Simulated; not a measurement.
## Energy of FeS2 along an even scaling of the cell

System: FeS2 (Pnnm, 6 atoms in the cell).
Method: Kohn-Sham DFT of a periodic cell, PBEsol, built-in PAW, spin-polarised.

The 5 runs differ only in the geometry, by an even scaling of the cell at fixed fractional positions. The structure derives from an entry of the Crystallography Open Database.

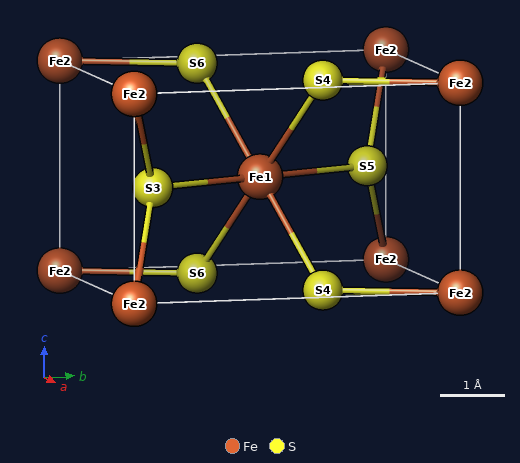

Figure 1. The structure of run 3 (ball-and-stick view of the cell of the calculation, seen slightly off an axis; atoms are numbered from 1 in the order of the input). An atom can appear more than once, as a periodic image.

### Input of run 3
```yaml
crystal:
  lattice:
    - [4.4102004444, 0.0, 0.0]
    - [0.0, 5.3538244134, 0.0]
    - [0.0, 0.0, 3.3473818688]
  atoms:
    - { symbol: Fe, position: [0.5, 0.5, 0.5], spin: 3.0 }
    - { symbol: Fe, position: [0.0, 0.0, 0.0], spin: 3.0 }
    - { symbol: S, position: [0.703, 0.125, 0.5] }
    - { symbol: S, position: [0.797, 0.625, 0.0] }
    - { symbol: S, position: [0.297, 0.875, 0.5] }
    - { symbol: S, position: [0.203, 0.375, 0.0] }
hamiltonian:
  xc: pbesol
  pseudopotentials: { kind: paw }
magnetization:
  spin_polarized: true
kpoints:
  mp_grid: { grid: [6, 5, 8] }
scf:
  occupations: { method: fermi_dirac, width: 0.05 }
output:
  forces: true
  stress: true
  eigenvalues: true
```

Command:
```bash
dft run input.yaml --threads 2 --pin off --max-ram 5632MiB --backend cpu --events-out ev --progress --plain --runs-dir out
```

Lattice vectors (Å) and fractional positions of run 3:
```
   4.410200    0.000000    0.000000
   0.000000    5.353824    0.000000
   0.000000    0.000000    3.347382
Fe  0.500000  0.500000  0.500000
Fe  0.000000  0.000000  0.000000
S   0.703000  0.125000  0.500000
S   0.797000  0.625000  0.000000
S   0.297000  0.875000  0.500000
S   0.203000  0.375000  0.000000
```

Run 2 differs from it as follows:
```diff
-    - [4.4102004444, 0.0, 0.0]
-    - [0.0, 5.3538244134, 0.0]
-    - [0.0, 0.0, 3.3473818688]
+    - [4.379992644, 0.0, 0.0]
+    - [0.0, 5.3171532323, 0.0]
+    - [0.0, 0.0, 3.3244538762]
```

### Results, with one run withheld

```csv
run,volume per atom (Å³),"free energy per atom, from the lowest run given (meV)",pressure (GPa),gap on the mesh (eV)
1,12.635,3.30,4.90,1.05
2,12.904,?,?,?
3,13.173,0.00,−2.63,0.92
4,13.442,7.11,−5.78,0.86
5,14.248,56.15,−13.26,0.70
```

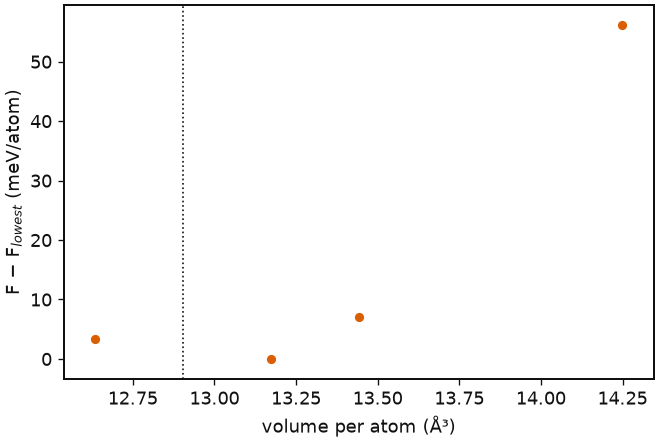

Figure 2. Free energy per atom of the runs given; the dotted line marks run 2.

Estimate the energy of run 2 from the others.

A quadratic polynomial in V^(−2/3) (the Birch–Murnaghan form), fitted to the 4 runs given, misses them by at most 0.05 meV per atom. With x = V^(−2/3) − 0.17766 Å⁻², it reads F = 4.1965 − 3328.3 x + 4.7801e+05 x² (meV per atom). At run 2 it gives −1.41 meV per atom, and the run itself gives −1.50. The slope of the fit gives a pressure −dF/dV of 0.90 GPa there, and the run prints 0.91 GPa. The fit has its minimum at 12.971 Å³ per atom, where V d²F/dV² gives 172 GPa. Cell shape and fractional positions are held, so this is the stiffness under even scaling; the relaxed bulk modulus wasn't computed. The gap on the mesh goes, without turning, from 1.05 eV in run 1 to 0.70 eV in run 5; run 2 has 0.98 eV. These are gaps of this functional on this mesh, which can miss the band edges; they aren't the measured gap.

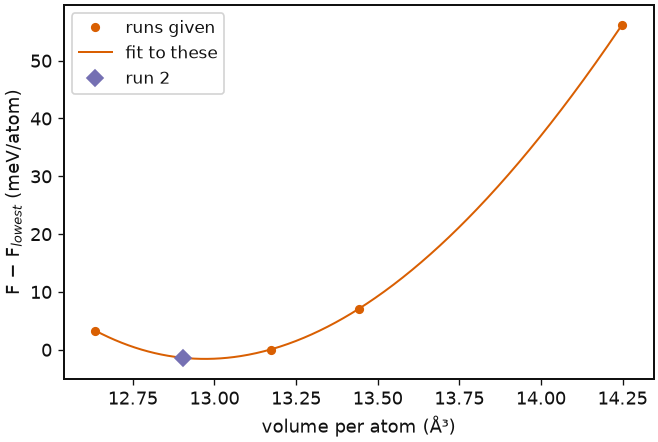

Figure 3. The fit and the withheld run.

### Output, shortened to warnings, some set-up lines, iterations and results (run 2)
```
WARN: the starting moments were not kept: the SCF closed with an absolute magnetisation of 5.6e-7 μB, where they sum to 6 μB in size (2 sites). That is at most 0.1 of that sum. Measured as dr2_m measures the in/out step, that magnetisation stands 9.0e-14 eV from none, at or under the dr2_threshold of 1.0e-7 eV: it is no larger than a step whose dr2_m would equal this threshold. The system may …
Basis set: ecut = 420 eV, 1525 PW (Γ), exchange–correlation on 60×72×48 points (8 copies of the dense FFT grid, shifted against one another)
Symmetry: 8 space group operations
k-points: 60 of 240
Initial density: superposition of atomic densities (chi_scale 0.1, normalization cell, long waves kept (reshape's long-wave potential 0.00 eV rms))
[...]
SCF iter   1: F=—  HF=-12441.068965 eV  |F-HF|=—  |Δ(HF+E_count)|=         —  Δρ=1.87e-1 (↑1.87e-1 ↓1.59e-1)  dr2=2.94e0  dr2_m=2.00e1  M=0.000 μB ∫|m|=0.762 μB  β_m=0.30  …
SCF iter   2: F=—  HF=-12440.275516 eV  |F-HF|=—  |Δ(HF+E_count)|=   7.93e-1  Δρ=1.28e-1 (↑1.21e-1 ↓1.28e-1)  dr2=2.48e0  dr2_m=1.03e1  M=0.000 μB ∫|m|=0.615 μB  β_m=0.65  …
SCF iter   3: F=—  HF=-12442.522544 eV  |F-HF|=—  |Δ(HF+E_count)|=    2.25e0  Δρ=5.65e-2 (↑5.65e-2 ↓3.73e-2)  dr2=3.95e0  dr2_m=7.16e-2  M=0.000 μB ∫|m|=0.134 μB  β_m=0.51  …
SCF iter   4: F=—  HF=-12441.590731 eV  |F-HF|=—  |Δ(HF+E_count)|=   9.32e-1  Δρ=5.55e-3 (↑5.30e-3 ↓5.55e-3)  dr2=1.41e-1  dr2_m=2.71e-3  M=0.000 μB ∫|m|=0.077 μB  β_m=0.66  …
SCF iter   5: F=—  HF=-12441.546367 eV  |F-HF|=—  |Δ(HF+E_count)|=   4.44e-2  Δρ=3.30e-3 (↑3.30e-3 ↓3.22e-3)  dr2=2.08e-2  dr2_m=1.33e-4  M=0.000 μB ∫|m|=0.016 μB  β_m=0.83  …
SCF iter   6: F=—  HF=-12441.560614 eV  |F-HF|=—  |Δ(HF+E_count)|=   1.42e-2  Δρ=3.03e-3 (↑3.03e-3 ↓2.84e-3)  dr2=2.16e-2  dr2_m=1.07e-5  M=0.000 μB ∫|m|=0.005 μB  β_m=0.92  …
SCF iter   7: F=—  HF=-12441.560953 eV  |F-HF|=—  |Δ(HF+E_count)|=   3.38e-4  Δρ=3.57e-4 (↑2.26e-4 ↓3.57e-4)  dr2=2.63e-4  dr2_m=3.83e-6  M=0.000 μB ∫|m|=0.002 μB  β_m=0.96  …
SCF iter   8: F=—  HF=-12441.560959 eV  |F-HF|=—  |Δ(HF+E_count)|=   6.21e-6  Δρ=8.95e-5 (↑6.31e-5 ↓8.95e-5)  dr2=1.78e-5  dr2_m=1.70e-7  M=-0.000 μB ∫|m|=0.000 μB  β_m=0.98  …
SCF iter   9: F=—  HF=-12441.560957 eV  |F-HF|=—  |Δ(HF+E_count)|=   1.76e-6  Δρ=1.08e-5 (↑9.37e-6 ↓1.08e-5)  dr2=2.58e-7  dr2_m=1.80e-8  M=-0.000 μB ∫|m|=0.000 μB  β_m=0.99  …
SCF iter  10: F=—  HF=-12441.560957 eV  |F-HF|=—  |Δ(HF+E_count)|=   1.03e-7  Δρ=4.53e-6 (↑4.53e-6 ↓2.52e-6)  dr2=3.89e-8  dr2_m=1.20e-9  M=-0.000 μB ∫|m|=0.000 μB  β_m=0.99  …
SCF iter  11: F=—  HF=-12441.560957 eV  |F-HF|=—  |Δ(HF+E_count)|=  5.26e-10  Δρ=1.19e-6 (↑7.81e-7 ↓1.19e-6)  dr2=3.19e-9  dr2_m=3.45e-11  M=-0.000 μB ∫|m|=0.000 μB  β_m=1.00 …
SCF iter  12: F=-12441.560957 eV  HF=-12441.560957 eV  |F-HF|=1.23e-9  |Δ(HF+E_count)|=  5.22e-10  Δρ=6.67e-7 (↑6.20e-7 ↓6.67e-7)  dr2=1.34e-9  dr2_m=4.24e-13  M=-0.000 μB …
SCF 1 converged in 12 iterations: F = -12441.560957 eV  dr2 = 1.34e-9
WARN: the starting moments were not kept: the SCF closed with an absolute magnetisation of 5.6e-7 μB, where they sum to 6 μB in size (2 sites). That is at most 0.1 of that sum. Measured as dr2_m measures the in/out step, that magnetisation stands 9.0e-14 eV from none, at or under the dr2_threshold …
SCF converged after 12 iterations
Magnetization: -0.0000 μB (28.0000 up, 28.0000 down)
Absolute magnetization: 0.0000 μB (∫|ρ↑−ρ↓|, with the PAW one-centre terms)
Spin contamination: 0.0000 ħ² per cell (⟨S²⟩ above its minimum at these occupations)
Per-site moments (μB) at R_I (Å): [(-1.4019065413223635e-7, 0.9005673271747383), (-1.4019065413907556e-7, 0.9005673271747383), (3.6622819489024045e-8, 0.9005673271747383), (3.662281946979124e-8, 0.9005673271747383), (3.6622819508801794e-8, 0.9005673271747383), (3.662281943455832e-8, …
Free energy (F): -12441.560957 eV
Harris-Foulkes:  -12441.560957 eV  (|F-HF|=1.23e-9)
Internal energy: -12441.560948 eV  (E = F + TS)
E sigma→0 (E₀):  -12441.560952 eV
Entropy (-TS):   -0.000010 eV (-0.002 meV/atom)
Fermi energy:    13.864372 eV
--- Per-component energies (eV) ---
  E_band       = -449.420270
  E_kinetic    = 1153.739436
  E_local      = -6048.804874  (includes V_loc(G=0)·N_el)
  E_nonlocal   = 542.096584
[...]
```

Warnings of the run: starting moments were lost or changed. Semilocal DFT without U tends to delocalise the d electrons of such compounds and to underestimate the gap.
